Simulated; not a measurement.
# Geometry relaxation of WN₂ (part 1 of 2)

- system: WN₂ (R-3m, 3 atoms in the cell)
- method: DFT PBE, scalar-relativistic, plane waves, PAW, no spin polarisation

The structure derives from an entry of the Crystallography Open Database. It belongs to a series of runs on one base structure; here: relaxed again under DFT PBE, scalar-relativistic, plane waves, PAW.

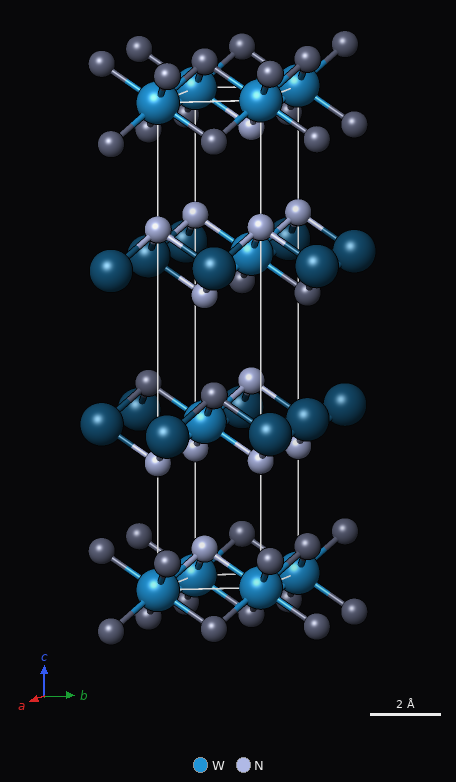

The input geometry (ball-and-stick view of the cell 3 times as large as that of the calculation, set on its symmetry axes, seen slightly off an axis; neighbours outside the cell are drawn fainter).

Input
```yaml
crystal:
  lattice:
    - [1.5029559736, 0.8677320359, 4.7426404652]
    - [-1.5029559736, 0.8677320359, 4.7426404652]
    - [0.0, -1.7354640718, 4.7426404652]
  atoms:
    - { symbol: W, position: [0.0, 0.0, 0.0] }
    - { symbol: "N", position: [0.2601970752, 0.2601970752, 0.2601970752] }
    - { symbol: "N", position: [0.7398029248, 0.7398029248, 0.7398029248] }
basis:
  ecutwfc: 420
kpoints:
  mp_grid: { grid: [12, 12, 12] }
hamiltonian:
  xc: pbe
scf:
  occupations: { method: gaussian, width: 0.01 }
output:
  forces: true
  stress: true
  eigenvalues: true
  write_density: true
  write_potential: true
  elf: true
  volumetric_format: npy
relax:
  adjacent_minimum: "off"
  f_tol: 0.005
  max_steps: 50
  cell: { stress_tol: 0.05 }
```

Run on 1 thread of Intel Xeon @ 2.50GHz (Skylake/Cascade Lake), 189 GiB of memory available, shared host.

Command:
```bash
dft run input.yaml --threads 1 --pin off --max-ram 2560MiB --backend cpu --events-out ev --progress --plain --runs-dir out
```

What the program printed
```
basis.fft_grid_basis auto: the FFT boxes are laid along the combinations [[1, -1, 0], [0, 1, 0], [0, -1, 1]] of the cell's own vectors, 3.006, 5.050 and 3.006 Å long. The dense box has 24×36×24 points. Along the cell's own vectors, as sized, it would have 36×36×36, 2.25 times as many. Of the 12 symmetry operations that the crystal satisfies within crystal.symmetry.tolerance (time reversal apart; of a slab, those that keep its plane) the dense box along the cell's own vectors carries 12, and the one as laid loses 8 of those. basis.fft_grid_basis: typed keeps the cell's own vectors: state it where this run's energies or levels are differenced outside the engine with another run's, or held beside a run that keeps those vectors. Those combinations have planes normal to reciprocal vector 3, as the cell's own vectors have. Each planar average written beside output.write_density, output.write_potential has a row for each plane of the box: 24. The volumetric files lie along those combinations, not along the cell's own vectors: a cube or XSF file states them, and fields.json those of NumPy files.
Engine: dft, x86_64-unknown-linux-gnu
Pseudopotentials: kind: paw
Pseudopotential: W, paw, valence charge 14, recommended cutoff 420 eV (normal), W.paw
Pseudopotential: N, paw, valence charge 5, recommended cutoff 420 eV (normal), N.paw
Functional definition: PBE
  parameter kappa = 0.804
  parameter beta = 0.06672455060314922
  exchange = pbe_x(kappa = kappa, mu = beta*pi^2/3)
  correlation = pbe_c(beta = beta)
Crystal: 3 atoms, lattice volume = 37.111 Å³
Basis set: ecut = 420 eV, 693 PW (Γ), FFT grids on a1−a2, a2, −a2+a3, exchange–correlation on 48×72×48 points (8 copies of the dense FFT grid, shifted against one another)
Bands: 16, of which v1, the nominal top of the filled ones, is band 12 counted from 1 (11 counted from 0)
Symmetry: 12 space group operations
Space group: R-3m (ITA 166), of the structure as read, at distance tolerance 3.3e-5 Å
k-points: 189 of 1728
Non-local potential: W, projectors of the file, l = 0: 3, l = 1: 2, l = 2: 2, l = 3: 1
Non-local potential: N, projectors of the file, l = 0: 2, l = 1: 2, l = 2: 1
PAW form: soft (Blöchl's): semilocal exchange-correlation on the pseudo side does not see the compensation charge
PAW one-centre angular grid: W, 590 points (default); XC on 64 Gauss nodes
PAW one-centre angular grid: N, 110 points (default); XC on 64 Gauss nodes
Initial density: superposition of atomic densities (neutral atoms: chi_scale 0, normalization atom), corrected by the library's trained network
Initial wavefunctions: pseudopotential atomic-orbital guess
Functional: x = pbe(κ = 0.804, μ = 0.2195149727645171), c = pbe(β = 0.06672455060314922)
SCF iter   1: F=—  HF=-11152.394355 eV  |F-HF|=—  |Δ(HF+E_count)|=         —  Δρ=1.06e-2  dr2=4.93e-2  ethr=1.77e-3  ⟨swp⟩=6.1  Hψ=17221  notcnv=0
preconditioner: auto → none  [insulator: Δε(μ)=0.257 eV  Ē_g=9.812 eV  σ=0.010 eV  W_gap=1.00  n_scr=8 (ndim 8)  ℏωp=24.4 eV  f_vac=0.063  D(μ)=0.00/eV (n_scr^D=0)  ε∞_Penn≈7.2]
SCF iter   2: F=—  HF=-11152.397330 eV  |F-HF|=—  |Δ(HF+E_count)|=   2.98e-3  Δρ=1.34e-2  dr2=9.31e-2  ethr=2.05e-4  ⟨swp⟩=2.9  Hψ=6736  notcnv=0
preconditioner: auto → LDOS  [metal: Δε(μ)=0.002 eV  Ē_g=9.700 eV  σ=0.010 eV  W_gap=0.11  n_scr=8 (ndim 8)  ℏωp=24.4 eV  f_vac=0.060  D(μ)=1.76/eV (n_scr^D=16)  β→1.0]
SCF iter   3: F=—  HF=-11152.384364 eV  |F-HF|=—  |Δ(HF+E_count)|=   1.30e-2  Δρ=1.90e-3  dr2=5.76e-4  ethr=2.05e-4  ⟨swp⟩=2.0  Hψ=4741  notcnv=0
SCF iter   4: F=—  HF=-11152.384528 eV  |F-HF|=—  |Δ(HF+E_count)|=   1.65e-4  Δρ=4.38e-4  dr2=6.01e-5  ethr=2.40e-6  ⟨swp⟩=2.0  Hψ=5227  notcnv=0
SCF iter   5: F=—  HF=-11152.384544 eV  |F-HF|=—  |Δ(HF+E_count)|=   1.54e-5  Δρ=1.27e-4  dr2=2.62e-6  ethr=2.50e-7  ⟨swp⟩=2.0  Hψ=4448  notcnv=0
SCF iter   6: F=—  HF=-11152.384547 eV  |F-HF|=—  |Δ(HF+E_count)|=   3.53e-6  Δρ=1.81e-5  dr2=1.04e-7  ethr=1.09e-8  ⟨swp⟩=2.1  Hψ=4533  notcnv=0
SCF iter   7: F=-11152.384547 eV  HF=-11152.384547 eV  |F-HF|=1.49e-8  |Δ(HF+E_count)|=   1.02e-9  Δρ=6.96e-6  dr2=2.07e-8  ethr=4.17e-10  ⟨swp⟩=9.7  Hψ=19888  notcnv=0
the search or the solves at the SCF's close seem to have found levels that the self-consistency loop had missed (the run counts 1). By its estimate they hold under 1e-12 electrons; where the run keeps them, the occupations were computed again with them
SCF 1 converged in 7 iterations: F = -11152.384547 eV  dr2 = 2.07e-8
  greatest PAW one-centre occupation: 1.000 electrons in one spin orbital (limit 2), on the W atom at site 0 (counted from 0), in its partial waves of l = 0
relax step   1: F+E_penalty+E_count = -11152.38454705 eV  Δ(F+E_penalty+E_count) = +0.000e0 eV  max|allowed force component| = 1.602e-2 eV/Å  Δτ_max = 0.0000 Å  P = +3.552 GPa  Ω = 37.111 Å³  (7 SCF iters, dr2 threshold 1.00e-7 eV, accepted)
Crystal: 3 atoms, lattice volume = 39.675 Å³
Basis set: ecut = 420 eV, 779 PW (Γ), FFT grids on a1−a2, a2, −a2+a3, exchange–correlation on 48×72×48 points (8 copies of the dense FFT grid, shifted against one another)
Initial density: handed on by an earlier stage of this run
Initial wavefunctions: those handed on with the density
iter 1 solved again at ethr=2.45e-4 eV; its pass at ethr=3.10e-3 eV (dr2=5.89e-2 eV) is discarded
SCF iter   1: F=—  HF=-11152.411279 eV  |F-HF|=—  |Δ(HF+E_count)|=         —  Δρ=1.13e-2  dr2=6.19e-2  ethr=2.45e-4  ⟨swp⟩=1.7  Hψ=23391  notcnv=0
preconditioner: auto → none  [insulator: Δε(μ)=0.032 eV  Ē_g=9.617 eV  σ=0.010 eV  W_gap=0.98  n_scr=8 (ndim 8)  ℏωp=23.6 eV  f_vac=0.139  D(μ)=0.08/eV (n_scr^D=0)  ε∞_Penn≈7.0]
SCF iter   2: F=—  HF=-11152.421607 eV  |F-HF|=—  |Δ(HF+E_count)|=   1.03e-2  Δρ=1.43e-2  dr2=1.11e-1  ethr=2.45e-4  ⟨swp⟩=2.3  Hψ=5339  notcnv=0
SCF iter   3: F=—  HF=-11152.401818 eV  |F-HF|=—  |Δ(HF+E_count)|=   1.98e-2  Δρ=3.64e-3  dr2=3.92e-3  ethr=2.45e-4  ⟨swp⟩=2.0  Hψ=4781  notcnv=0
SCF iter   4: F=—  HF=-11152.401995 eV  |F-HF|=—  |Δ(HF+E_count)|=   1.77e-4  Δρ=5.98e-4  dr2=1.06e-4  ethr=1.63e-5  ⟨swp⟩=2.9  Hψ=6394  notcnv=0
SCF iter   5: F=—  HF=-11152.402010 eV  |F-HF|=—  |Δ(HF+E_count)|=   1.47e-5  Δρ=1.32e-4  dr2=1.51e-5  ethr=4.43e-7  ⟨swp⟩=2.2  Hψ=5026  notcnv=0
SCF iter   6: F=—  HF=-11152.402009 eV  |F-HF|=—  |Δ(HF+E_count)|=   1.67e-6  Δρ=5.69e-5  dr2=2.08e-6  ethr=6.28e-8  ⟨swp⟩=2.0  Hψ=3902  notcnv=0
SCF iter   7: F=-11152.402008 eV  HF=-11152.402008 eV  |F-HF|=1.04e-8  |Δ(HF+E_count)|=   2.22e-7  Δρ=6.00e-6  dr2=5.82e-9  ethr=1.25e-9  ⟨swp⟩=12.5  Hψ=25557  notcnv=0
SCF 2 converged in 7 iterations: F = -11152.402008 eV  dr2 = 5.82e-9
relax step   2: F+E_penalty+E_count = -11152.40200834 eV  Δ(F+E_penalty+E_count) = -1.746e-2 eV  max|allowed force component| = 1.913e-1 eV/Å  Δτ_max = 0.0677 Å  P = -0.213 GPa  Ω = 39.675 Å³  energy of the carried Pulay correction = -7.879e-3 eV  (7 SCF iters, dr2 threshold 3.00e-7 eV, accepted)
[... from here on the SCF iterations and repeated set-up lines of each step are left out, up to the last step ...]
SCF 3 converged in 6 iterations: F = -11152.408939 eV  dr2 = 6.64e-8
relax step   3: F+E_penalty+E_count = -11152.40893850 eV  Δ(F+E_penalty+E_count) = -6.930e-3 eV  max|allowed force component| = 3.017e-2 eV/Å  Δτ_max = 0.0024 Å  P = +0.363 GPa  Ω = 39.957 Å³  energy of the carried Pulay correction = -8.715e-3 eV  (6 SCF iters, dr2 threshold 3.00e-7 eV, accepted)
SCF 4 converged in 5 iterations: F = -11152.408633 eV  dr2 = 1.52e-8
relax step   4: F+E_penalty+E_count = -11152.40863251 eV  Δ(F+E_penalty+E_count) = +3.060e-4 eV  max|allowed force component| = 7.168e-3 eV/Å  Δτ_max = 0.0028 Å  P = +0.117 GPa  Ω = 40.116 Å³  energy of the carried Pulay correction = -9.183e-3 eV  (5 SCF iters, dr2 threshold 3.00e-7 eV, accepted)
SCF 5 converged in 4 iterations: F = -11152.408527 eV  dr2 = 2.60e-8
relax step   5: F+E_penalty+E_count = -11152.40852661 eV  Δ(F+E_penalty+E_count) = +1.059e-4 eV  max|allowed force component| = 2.290e-4 eV/Å  Δτ_max = 0.0006 Å  P = +0.004 GPa  Ω = 40.155 Å³  energy of the carried Pulay correction = -9.298e-3 eV  (4 SCF iters, dr2 threshold 4.19e-8 eV, accepted)
SCF 6 converged in 7 iterations: F = -11152.426311 eV  dr2 = 7.99e-12
relax step   6: F+E_penalty+E_count = -11152.42631144 eV  Δ(F+E_penalty+E_count) = -1.778e-2 eV  max|allowed force component| = 4.331e-3 eV/Å  Δτ_max = 0.0000 Å  P = +0.586 GPa  Ω = 40.155 Å³  stress off target by 1.11e0 GPa  SCF on the basis re-selected at this cell (its energy is not comparable with the rows above)  (7 SCF iters)
SCF 7 converged in 6 iterations: F = -11152.428370 eV  dr2 = 7.96e-8
relax step   7: F+E_penalty+E_count = -11152.42836995 eV  Δ(F+E_penalty+E_count) = -2.059e-3 eV  max|allowed force component| = 8.915e-3 eV/Å  Δτ_max = 0.0235 Å  P = +0.354 GPa  Ω = 41.160 Å³  energy of the carried Pulay correction = -3.193e-3 eV  (6 SCF iters, dr2 threshold 3.00e-7 eV, accepted)
SCF 8 converged in 6 iterations: F = -11152.426647 eV  dr2 = 8.11e-8
relax step   8: F+E_penalty+E_count = -11152.42664668 eV  Δ(F+E_penalty+E_count) = +1.723e-3 eV  max|allowed force component| = 2.098e-2 eV/Å  Δτ_max = 0.0215 Å  P = +0.179 GPa  Ω = 42.120 Å³  energy of the carried Pulay correction = -6.730e-3 eV  (6 SCF iters, dr2 threshold 3.00e-7 eV, accepted)
SCF 9 converged in 5 iterations: F = -11152.426122 eV  dr2 = 3.26e-8
relax step   9: F+E_penalty+E_count = -11152.42612182 eV  Δ(F+E_penalty+E_count) = +5.249e-4 eV  max|allowed force component| = 3.251e-2 eV/Å  Δτ_max = 0.0005 Å  P = -0.274 GPa  Ω = 42.249 Å³  energy of the carried Pulay correction = -7.243e-3 eV  (5 SCF iters, dr2 threshold 1.20e-7 eV, rejected (line search))
SCF 10 converged in 7 iterations: F = -11152.426458 eV  dr2 = 6.86e-13
relax step  10: F+E_penalty+E_count = -11152.42645757 eV  Δ(F+E_penalty+E_count) = +1.891e-4 eV  max|allowed force component| = 2.532e-4 eV/Å  Δτ_max = 0.0003 Å  P = +0.013 GPa  Ω = 42.177 Å³  energy of the carried Pulay correction = -6.954e-3 eV  (7 SCF iters, accepted)
SCF 11 converged in 7 iterations: F = -11152.426220 eV  dr2 = 1.82e-12
relax step  11: F+E_penalty+E_count = -11152.42622030 eV  Δ(F+E_penalty+E_count) = +2.373e-4 eV  max|allowed force component| = 2.639e-4 eV/Å  Δτ_max = 0.0013 Å  P = -0.004 GPa  Ω = 42.238 Å³  energy of the carried Pulay correction = -7.196e-3 eV  (7 SCF iters, accepted)
SCF 12 converged in 7 iterations: F = -11152.435820 eV  dr2 = 2.14e-12
relax step  12: F+E_penalty+E_count = -11152.43581992 eV  Δ(F+E_penalty+E_count) = -9.600e-3 eV  max|allowed force component| = 1.974e-3 eV/Å  Δτ_max = 0.0000 Å  P = +0.108 GPa  Ω = 42.238 Å³  stress off target by 4.12e-1 GPa  SCF on the basis re-selected at this cell (its energy is not comparable with the rows above)  (7 SCF iters)
SCF 13 converged in 6 iterations: F = -11152.434541 eV  dr2 = 3.77e-8
relax step  13: F+E_penalty+E_count = -11152.43454144 eV  Δ(F+E_penalty+E_count) = +1.278e-3 eV  max|allowed force component| = 7.193e-3 eV/Å  Δτ_max = 0.0202 Å  P = -0.021 GPa  Ω = 43.205 Å³  energy of the carried Pulay correction = -2.950e-3 eV  (6 SCF iters, dr2 threshold 3.00e-7 eV, accepted)
SCF 14 converged in 6 iterations: F = -11152.433337 eV  dr2 = 1.14e-8
relax step  14: F+E_penalty+E_count = -11152.43333733 eV  Δ(F+E_penalty+E_count) = +1.204e-3 eV  max|allowed force component| = 7.137e-3 eV/Å  Δτ_max = 0.0087 Å  P = +0.051 GPa  Ω = 43.603 Å³  energy of the carried Pulay correction = -4.310e-3 eV  (6 SCF iters, dr2 threshold 1.22e-8 eV, accepted)
SCF 15 converged in 5 iterations: F = -11152.433367 eV  dr2 = 2.20e-9
relax step  15: F+E_penalty+E_count = -11152.43336727 eV  Δ(F+E_penalty+E_count) = -2.994e-5 eV  max|allowed force component| = 2.280e-4 eV/Å  Δτ_max = 0.0004 Å  P = +0.005 GPa  Ω = 43.595 Å³  energy of the carried Pulay correction = -4.283e-3 eV  (5 SCF iters, dr2 threshold 6.74e-9 eV, accepted)
SCF 16 converged in 7 iterations: F = -11152.438382 eV  dr2 = 9.61e-13
relax step  16: F+E_penalty+E_count = -11152.43838209 eV  Δ(F+E_penalty+E_count) = -5.015e-3 eV  max|allowed force component| = 7.619e-4 eV/Å  Δτ_max = 0.0000 Å  P = +0.035 GPa  Ω = 43.595 Å³  stress off target by 1.83e-1 GPa  SCF on the basis re-selected at this cell (its energy is not comparable with the rows above)  (7 SCF iters)
SCF 17 converged in 6 iterations: F = -11152.437688 eV  dr2 = 4.51e-9
relax step  17: F+E_penalty+E_count = -11152.43768760 eV  Δ(F+E_penalty+E_count) = +6.945e-4 eV  max|allowed force component| = 1.163e-3 eV/Å  Δτ_max = 0.0076 Å  P = +0.028 GPa  Ω = 43.971 Å³  energy of the carried Pulay correction = -1.045e-3 eV  (6 SCF iters, dr2 threshold 8.40e-8 eV, accepted)
SCF 18 converged in 6 iterations: F = -11152.436775 eV  dr2 = 5.96e-9
relax step  18: F+E_penalty+E_count = -11152.43677451 eV  Δ(F+E_penalty+E_count) = +9.131e-4 eV  max|allowed force component| = 6.853e-4 eV/Å  Δτ_max = 0.0071 Å  P = +0.017 GPa  Ω = 44.328 Å³  energy of the carried Pulay correction = -2.101e-3 eV  (6 SCF iters, dr2 threshold 2.26e-8 eV, accepted)
SCF 19 converged in 7 iterations: F = -11152.436469 eV  dr2 = 1.24e-11
relax step  19: F+E_penalty+E_count = -11152.43646862 eV  Δ(F+E_penalty+E_count) = +3.059e-4 eV  max|allowed force component| = 5.302e-4 eV/Å  Δτ_max = 0.0020 Å  P = +0.000 GPa  Ω = 44.429 Å³  energy of the carried Pulay correction = -2.414e-3 eV  (7 SCF iters, accepted)
SCF 20 converged in 7 iterations: F = -11152.439094 eV  dr2 = 5.14e-13
relax step  20: F+E_penalty+E_count = -11152.43909432 eV  Δ(F+E_penalty+E_count) = -2.626e-3 eV  max|allowed force component| = 1.916e-5 eV/Å  Δτ_max = 0.0000 Å  P = +0.012 GPa  Ω = 44.429 Å³  stress off target by 9.30e-2 GPa  SCF on the basis re-selected at this cell (its energy is not comparable with the rows above)  (7 SCF iters)
SCF 21 converged in 6 iterations: F = -11152.438150 eV  dr2 = 1.01e-8
relax step  21: F+E_penalty+E_count = -11152.43815032 eV  Δ(F+E_penalty+E_count) = +9.440e-4 eV  max|allowed force component| = 1.488e-3 eV/Å  Δτ_max = 0.0079 Å  P = +0.047 GPa  Ω = 44.828 Å³  energy of the carried Pulay correction = -1.085e-3 eV  (6 SCF iters, dr2 threshold 2.16e-8 eV, accepted)
SCF 22 converged in 5 iterations: F = -11152.437940 eV  dr2 = 2.05e-9
relax step  22: F+E_penalty+E_count = -11152.43794022 eV  Δ(F+E_penalty+E_count) = +2.101e-4 eV  max|allowed force component| = 5.710e-3 eV/Å  Δτ_max = 0.0011 Å  P = -0.030 GPa  Ω = 44.904 Å³  energy of the carried Pulay correction = -1.300e-3 eV  (5 SCF iters, dr2 threshold 8.16e-9 eV, accepted)
SCF 23 converged in 5 iterations: F = -11152.437904 eV  dr2 = 3.75e-10
relax step  23: F+E_penalty+E_count = -11152.43790402 eV  Δ(F+E_penalty+E_count) = +3.620e-5 eV  max|allowed force component| = 1.357e-4 eV/Å  Δτ_max = 0.0005 Å  P = +0.001 GPa  Ω = 44.917 Å³  energy of the carried Pulay correction = -1.338e-3 eV  (5 SCF iters, dr2 threshold 2.04e-9 eV, accepted)
iter 1 solved again at ethr=3.32e-7 eV; its pass at ethr=3.10e-3 eV (dr2=7.96e-5 eV) is discarded
SCF iter   1: F=—  HF=-11152.439245 eV  |F-HF|=—  |Δ(HF+E_count)|=         —  Δρ=8.98e-5  dr2=3.70e-7  ethr=3.32e-7  ⟨swp⟩=4.3  Hψ=27632  notcnv=0
SCF iter   2: F=—  HF=-11152.439286 eV  |F-HF|=—  |Δ(HF+E_count)|=   4.08e-5  Δρ=4.80e-5  dr2=3.26e-7  ethr=1.54e-9  ⟨swp⟩=3.3  Hψ=6219  notcnv=0
SCF iter   3: F=—  HF=-11152.439296 eV  |F-HF|=—  |Δ(HF+E_count)|=   1.02e-5  Δρ=3.30e-5  dr2=3.41e-7  ethr=1.36e-9  ⟨swp⟩=2.0  Hψ=4461  notcnv=0
SCF iter   4: F=—  HF=-11152.439301 eV  |F-HF|=—  |Δ(HF+E_count)|=   4.66e-6  Δρ=4.46e-6  dr2=2.17e-9  ethr=1.36e-9  ⟨swp⟩=2.1  Hψ=4131  notcnv=0
SCF iter   5: F=—  HF=-11152.439301 eV  |F-HF|=—  |Δ(HF+E_count)|=   1.02e-7  Δρ=7.62e-7  dr2=8.81e-11  ethr=9.04e-12  ⟨swp⟩=3.1  Hψ=6703  notcnv=0
SCF iter   6: F=-11152.439301 eV  HF=-11152.439301 eV  |F-HF|=1.82e-12  |Δ(HF+E_count)|=  5.58e-10  Δρ=1.60e-7  dr2=1.00e-11  ethr=1.00e-12  ⟨swp⟩=8.0  Hψ=16201  notcnv=0
SCF 24 converged in 6 iterations: F = -11152.439301 eV  dr2 = 1.00e-11
relax step  24: F+E_penalty+E_count = -11152.43930112 eV  Δ(F+E_penalty+E_count) = -1.397e-3 eV  max|allowed force component| = 1.693e-4 eV/Å  Δτ_max = 0.0000 Å  P = +0.006 GPa  Ω = 44.917 Å³  stress off target by 4.90e-2 GPa  SCF on the basis re-selected at this cell (its energy is not comparable with the rows above)  (6 SCF iters)
```

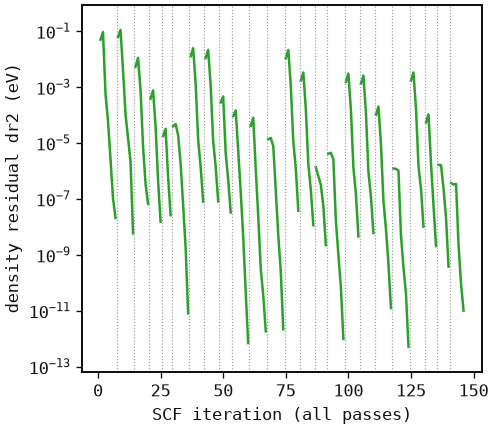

Convergence of the self-consistent field: density residual dr2 against the SCF iteration. The dotted lines part the SCF passes of the relaxation: geometry steps, rejected trials and re-solves on a re-selected basis. The 24 passes take 4 to 7 iterations each, 146 in all.

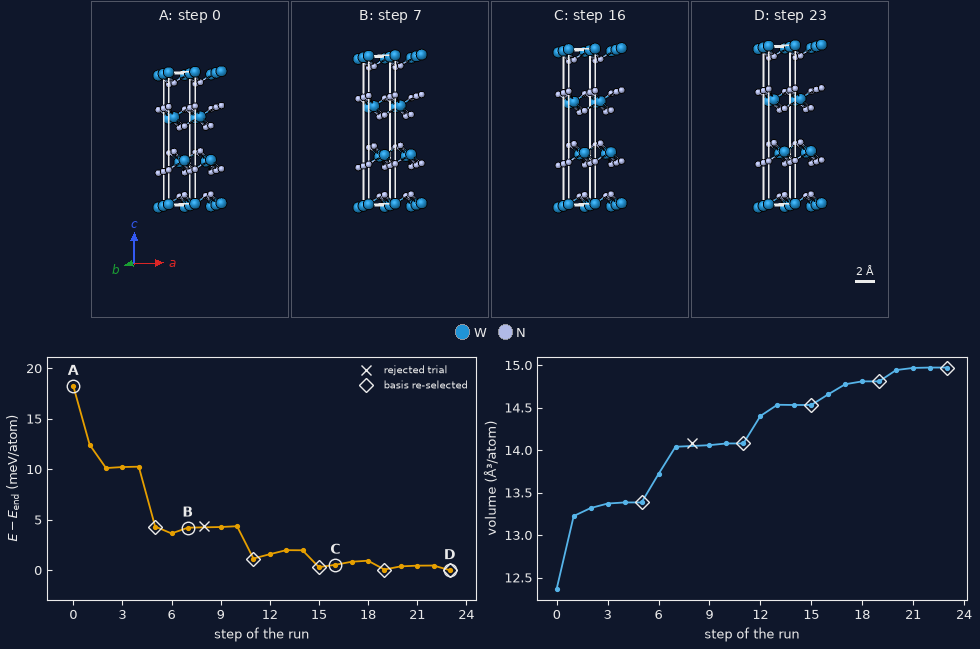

Frames of the relaxation (ball-and-stick view of the cell 3 times as large as that of the calculation, set on its symmetry axes, repeated 2 × 2 × 1, seen at an oblique angle) above the curves, on which the letters mark them (the first geometry is step 0 here and step 1 in the log).

Timing: the PBE cell relaxation behind this (3 atoms in its input) took 7.1 min (wall time) on one thread of Intel Xeon at 2.5 GHz (Skylake/Cascade Lake). The machine was shared, so the time is rough. The program was a development build.
